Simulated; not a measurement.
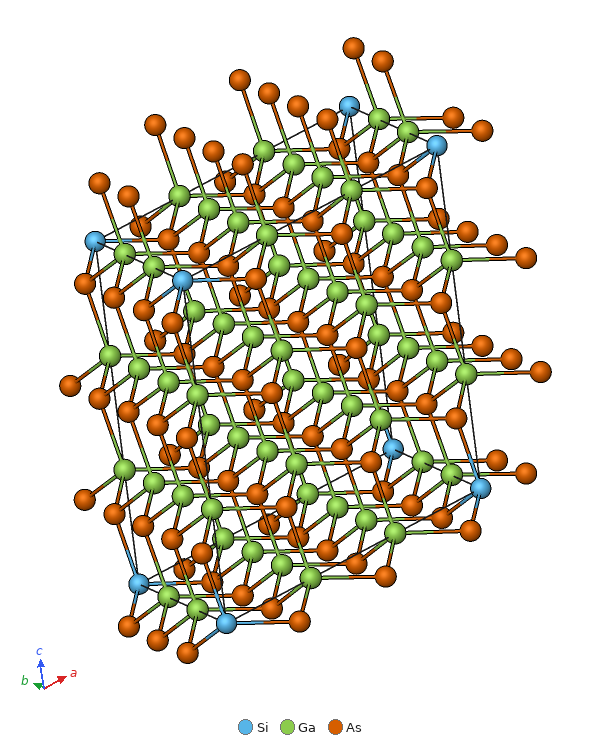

The crystal in a ball-and-stick representation, seen slightly off an axis. The edges of the simulation cell are marked. Some neighbours outside the box are added.

The composition is Ga26SiAs27.

### Give the coordination environment of Ga.

Four As in a tetrahedral arrangement.

### Is the bonded network molecular, chain-like, layered or three-dimensional?

The bonds build a three-dimensional framework.

It goes back to a structure listed in the Materials Project, repeated into a supercell with a point defect put in. The atoms were relaxed in a fixed cell with DFT LDA, scalar-relativistic, plane waves, PAW.

Cost: the LDA relaxation behind this (54 atoms in its input) took 22 min of wall time on 8 threads of Intel Xeon at 2.5 GHz (Skylake/Cascade Lake), with a peak memory of 15 GiB. The host was shared, and the program was a development build.
